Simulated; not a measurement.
## Band-structure calculation, with input and output: WSi2

WSi2 (I4/mmm, 3 atoms in the cell), computed with DFT, PBE, all-electron LAPW, scalar-relativistic, no spin polarisation.

The structure derives from an entry of the Crystallography Open Database. It belongs to a series of runs on one base structure; here: zz strain of +2 %. Figures and captions count atoms from 1; the log counts them from 0 in places.

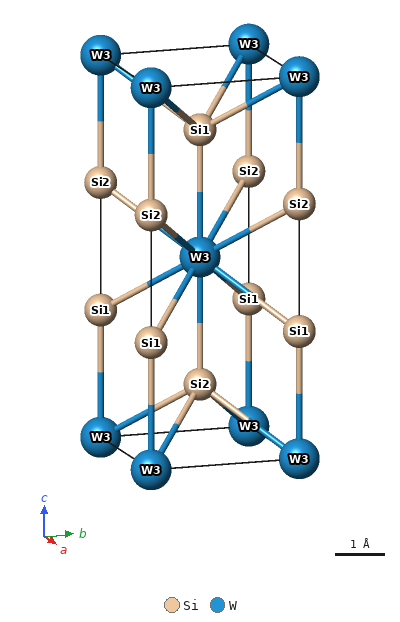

*The structure as given in the input (ball-and-stick view of the cell 2 times as large as that of the calculation, set on its symmetry axes, seen slightly off an axis; atoms are numbered from 1 in the order of the input).*

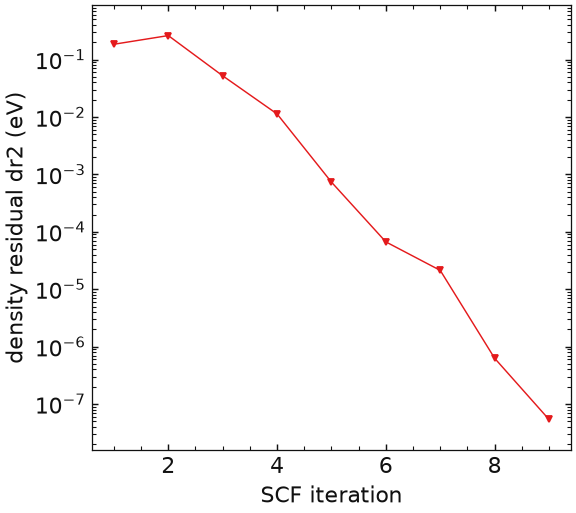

*Convergence of the self-consistent field: density residual dr2 against the SCF iteration.*

The residual falls almost steadily, with no more than small rises.

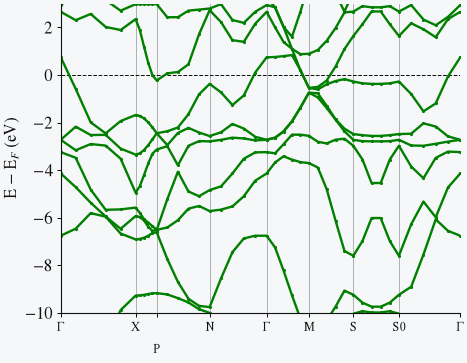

*Band structure along Γ–X–P–N–Γ–M–S–S0–Γ, with energies from the Fermi level.*

Bands cross the Fermi level: a metal at this level of theory.

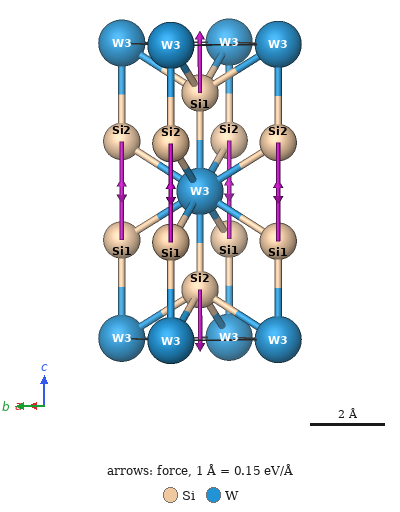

*Forces on the atoms as pink arrows (ball-and-stick view of the cell 2 times as large as that of the calculation, set on its symmetry axes, seen at an oblique angle; atoms are numbered from 1 in the order of the input).*

The largest act on Si1, Si2 (0.25 eV/Å). The geometry is not a stationary point of this energy.

These pictures come from the run below.

**Input file**
```yaml
crystal:
  lattice:
    - [-1.606, 1.606, 4.0188]
    - [1.606, -1.606, 4.0188]
    - [1.606, 1.606, -4.0188]
  atoms:
    - { symbol: Si, position: [0.333, 0.333, 0.0] }
    - { symbol: Si, position: [0.667, 0.667, 0.0] }
    - { symbol: W, position: [0.0, 0.0, 0.0] }
kpoints:
  mp_grid: { grid: [11, 11, 14] }
  band_path:
    path:
      - [0.0, 0.0, 0.0]
      - [0.0, 0.0, 0.5]
      - [0.25, 0.25, 0.25]
      - [0.0, 0.5, 0.0]
      - [0.0, 0.0, 0.0]
      - [0.5, 0.5, -0.5]
      - [0.2899243913, 0.7100756087, -0.2899243913]
      - [-0.2899243913, 0.2899243913, 0.2899243913]
      - [0.0, 0.0, 0.0]
    npoints: 5
scf:
  occupations: { method: fermi_dirac, width: 0.05 }
hamiltonian:
  xc: pbe
  pseudopotentials: { kind: all_electron, lapw: { basis_error: 0.001 } }
output:
  forces: true
  stress: true
  eigenvalues: true
```

Launched with:
```bash
dft run input.yaml --threads 1 --pin off --max-ram 6144MiB --backend cpu --events-out ev --progress --plain --runs-dir out
```

**What the program printed**
```
Warning: crystal.symmetry: narrowed to the stabiliser of the k-point mesh — unitary ops 16 → 4; excluded 12 operations that carry a point of the 11×11×14 mesh (shift [0, 0, 0]) off the mesh (the run samples exactly the mesh kpoints.mp_grid names, as under crystal.symmetry.detect: false, and its converged state has the mesh's symmetry, not the crystal's; ε∞, the Born charges and the force constants of a linear response (`dielectric:` by the response, `phonons.method: dfpt`) are averaged over those of the crystal's operations that the state keeps within a tolerance, where `mesh_tensors`, `unaveraged_element` or `gamma_mean_max_change_ev_ang2` stands beside them; a row that `dielectric.field_direction` solves alone is averaged likewise, with nothing beside; a Γ-centred mesh of equal divisions is mapped onto itself by every operation and keeps the whole group, as does a half-shifted one under kpoints.further_shifts: images)
LAPW: plane waves up to 7.820 Å⁻¹, error target 1.0e-3 eV per atom; small_component_spin mean_spin; Si in spheres of 1.153 Å, 12 of its electrons in bands, Dirac shells []; W in spheres of 1.485 Å, 38 of its electrons in bands, Dirac shells [] (how accurate: hamiltonian.pseudopotentials.lapw.basis_error, Limitations)
Engine: dft, aarch64-unknown-linux-gnu
Pseudopotentials: kind: all_electron
Pseudopotential: Si, LAPW, valence charge 12, lapw/all_electron/scalar/gaussian/Si, Koelling and Harmon's equation, gaussian nucleus
Pseudopotential: W, LAPW, valence charge 38, lapw/all_electron/scalar/gaussian/W, Koelling and Harmon's equation, gaussian nucleus
Functional definition: PBE
  parameter kappa = 0.804
  parameter beta = 0.06672455060314922
  exchange = pbe_x(kappa = kappa, mu = beta*pi^2/3)
  correlation = pbe_c(beta = beta)
Crystal: 3 atoms, lattice volume = 41.462 Å³
Basis set: ecut = 233.01824179455906 eV, 327 PW (Γ), FFT grids on a1+a3, a2+a3, a3, exchange–correlation at level 2
Bands: 38, of which v1, the nominal top of the filled ones, is band 31 counted from 1 (30 counted from 0)
Symmetry: 4 space group operations
k-points: 468 of 1694
Non-local potential: Si, projectors of the file, none
Non-local potential: W, projectors of the file, none
Initial density: superposition of atomic densities (chi_scale 0.1, normalization cell, long waves kept (reshape's long-wave potential 0.00 eV rms))
Initial wavefunctions: plane waves of lowest kinetic energy (no species holds an atomic orbital)
Functional: x = pbe(κ = 0.804, μ = 0.2195149727645171), c = pbe(β = 0.06672455060314922)
iter 1 solved again at ethr=2.98e-4 eV; its pass at ethr=1.00e-1 eV (dr2=1.85e-1 eV) is discarded
SCF iter   1: F=—  HF=-454987.918334 eV  |F-HF|=—  |Δ(HF+E_count)|=         —  Δρ=2.51e-2  dr2=1.85e-1  ethr=2.98e-4  ⟨swp⟩=2.8  Hψ=116363  notcnv=0
preconditioner: auto → Kerker (q_TF=auto, 2.918 Å⁻¹)  [metal: Δε(μ)=0.008 eV  Ē_g=20.684 eV  σ=0.050 eV  W_gap=0.04  n_scr=14 (ndim 8)  ℏωp=30.5 eV  f_vac=0.000  D(μ)=0.31/eV (n_scr^D=0)]
SCF iter   2: F=—  HF=-454987.819967 eV  |F-HF|=—  |Δ(HF+E_count)|=   9.84e-2  Δρ=1.96e-2  dr2=2.62e-1  ethr=2.98e-4  ⟨swp⟩=2.0  Hψ=53608  notcnv=0
SCF iter   3: F=—  HF=-454987.762447 eV  |F-HF|=—  |Δ(HF+E_count)|=   5.75e-2  Δρ=1.06e-2  dr2=5.22e-2  ethr=2.98e-4  ⟨swp⟩=2.0  Hψ=52824  notcnv=0
SCF iter   4: F=—  HF=-454987.744958 eV  |F-HF|=—  |Δ(HF+E_count)|=   1.75e-2  Δρ=4.06e-3  dr2=1.13e-2  ethr=8.42e-5  ⟨swp⟩=2.0  Hψ=49960  notcnv=0
iter 5 solved again at ethr=1.18e-6 eV; its pass at ethr=1.83e-5 eV (dr2=7.35e-4 eV) is discarded
SCF iter   5: F=—  HF=-454987.745639 eV  |F-HF|=—  |Δ(HF+E_count)|=         —  Δρ=9.66e-4  dr2=7.34e-4  ethr=1.18e-6  ⟨swp⟩=2.0  Hψ=86674  notcnv=0
the basis was enlarged: its passes take 398.5 KiB over the memory plan, 1 of 1 planned eigensolver slots
SCF iter   6: F=—  HF=-454987.743462 eV  |F-HF|=—  |Δ(HF+E_count)|=   2.18e-3  Δρ=3.96e-4  dr2=6.68e-5  ethr=1.18e-6  ⟨swp⟩=2.0  Hψ=50488  notcnv=0
SCF iter   7: F=—  HF=-454987.743453 eV  |F-HF|=—  |Δ(HF+E_count)|=   8.93e-6  Δρ=1.87e-4  dr2=2.13e-5  ethr=1.08e-7  ⟨swp⟩=2.0  Hψ=50486  notcnv=0
SCF iter   8: F=—  HF=-454987.743452 eV  |F-HF|=—  |Δ(HF+E_count)|=   1.76e-6  Δρ=3.73e-5  dr2=6.28e-7  ethr=3.44e-8  ⟨swp⟩=2.0  Hψ=50481  notcnv=0
SCF iter   9: F=-454987.743452 eV  HF=-454987.743452 eV  |F-HF|=2.11e-8  |Δ(HF+E_count)|=   3.16e-8  Δρ=1.11e-5  dr2=5.39e-8  ethr=1.01e-9  ⟨swp⟩=2.2  Hψ=50564  notcnv=0
SCF 1 converged in 9 iterations: F = -454987.743452 eV  dr2 = 5.39e-8
NSCF: frozen V_eff on 41 k-points
SCF converged after 9 iterations
Free energy (F): -454987.743452 eV
Harris-Foulkes:  -454987.743452 eV  (|F-HF|=2.11e-8)
Internal energy: -454987.740772 eV  (E = F + TS)
E sigma→0 (E₀):  -454987.742112 eV
Entropy (-TS):   -0.002679 eV (-0.893 meV/atom)
Fermi energy:    20.016985 eV
--- Per-component energies (eV) ---
  E_band       = -3558.938229
  E_kinetic    = 507709.035623
  E_xc         = -9973.268163
  E_electrostatic = -952723.508233  (all electrons and nuclei)
  E_smearing   = -0.002679  (= −TS)
  E_closure    = 0.000000  (closes the sum)
  E_atoms      = -454964.502389  (free atoms, spherical and without spin; not in F)
  Σ components = -454987.743452   (vs F -454987.743452, Δ=0.00e0)
  Basis errors (estimates in eV, not in F): energy 3.3e-4 per atom: plane waves 2.9e-4 (1.5e-4 summed), levels above the bands 1.4e-68, relativity 2.6e-8, radial functions 3.9e-5, core shells 2.1e-7; eigenvalues (radial functions only) 1.5e-6; not estimated: angular momenta, meshes, grids; target (lapw.basis_error) 1.0e-3; muffin-tin radii Si 1.153 Å, W 1.485 Å
--- Forces (eV/Å), atoms counted from 1 ---
  atom   1  Si     0.00026042     0.00026042     0.25488524
  atom   2  Si    -0.00026042    -0.00026042    -0.25488524
  atom   3  W      0.00000000     0.00000000     0.00000000
  max |Σ_I F_I| component: 9.86e-32 eV/Å
--- Stress (GPa, compression-positive) ---
        0.553948       0.030319      -0.011230
        0.030319       0.553948      -0.011230
       -0.011230      -0.011230      -9.742943
  P = ⅓ Tr σ = -2.8783 GPa (-28.783 kbar)
--- Band table (eV; the first three rows and the last of 468) ---
  k-point 0: bands = ["-213.0093", "-212.9838", "-212.9716", "-212.9614", "-212.9612", "-114.6473", "-114.6457", "-70.6970", "-70.6967", "-70.6926", "-70.6923", "-70.6872", "-70.6816", "-53.8737", "-18.1814", "-18.1145", "-18.1140", "-8.1663", "-8.1663", "-8.1468", "-8.1445", "-8.1319", "-8.1316", "-8.1171", "6.0818", "13.2564", "15.8736", "16.7723", "17.2907", "17.2914", "20.7594", "22.6724", "22.9579", "23.2644", "23.2650", "24.2551", "25.3252", "25.3258"]
  k-point 1: bands = ["-213.0093", "-212.9838", "-212.9716", "-212.9614", "-212.9612", "-114.6472", "-114.6457", "-70.6968", "-70.6968", "-70.6929", "-70.6923", "-70.6870", "-70.6816", "-53.8729", "-18.1793", "-18.1248", "-18.1231", "-8.1665", "-8.1665", "-8.1466", "-8.1442", "-8.1320", "-8.1317", "-8.1172", "6.2457", "13.4111", "15.5212", "16.8118", "16.8689", "17.6449", "19.9981", "22.4331", "23.3674", "23.3945", "23.3950", "24.1994", "25.5278", "25.8496"]
  k-point 2: bands = ["-213.0093", "-212.9838", "-212.9717", "-212.9614", "-212.9612", "-114.6471", "-114.6458", "-70.6969", "-70.6962", "-70.6939", "-70.6923", "-70.6867", "-70.6817", "-53.8708", "-18.1734", "-18.1531", "-18.1487", "-8.1670", "-8.1669", "-8.1460", "-8.1433", "-8.1322", "-8.1318", "-8.1176", "6.7260", "13.8283", "14.9815", "15.9657", "16.9383", "18.0413", "18.5282", "22.2952", "23.6022", "23.6850", "23.9221", "23.9335", "26.5590", "26.8120"]
  k-point 467: bands = ["-213.0093", "-212.9838", "-212.9716", "-212.9614", "-212.9612", "-114.6470", "-114.6460", "-70.6972", "-70.6968", "-70.6924", "-70.6923", "-70.6844", "-70.6843", "-53.8732", "-18.1935", "-18.1192", "-18.1190", "-8.1664", "-8.1664", "-8.1465", "-8.1442", "-8.1321", "-8.1319", "-8.1172", "8.1560", "9.2600", "16.2432", "17.2523", "19.1945", "19.3189", "19.3890", "19.4411", "20.9919", "24.0280", "24.6882", "25.9652", "27.2918", "28.7428"]
```

**Summary**

| quantity | value |
| --- | --- |
| outcome | converged |
| space group (tolerance 0.01 Å) | I4/mmm (139) |
| electrons in bands | 62 |
| free energy | −454987.7435 eV |
| Fermi energy | 20.017 eV |
| pressure | −2.88 GPa |
| electronic character | metal |
| largest force (length of the vector) | 0.255 eV/Å |
| hardware | 1 thread of Arm Neoverse V1, 24 GiB of memory available, shared host |
| wall time | 2.7 min |
| peak memory | 1.6 GiB |

**Notes**

The program warns: the k-point mesh lowers the symmetry that the run can use. Spin–orbit coupling is left out, which matters for W.
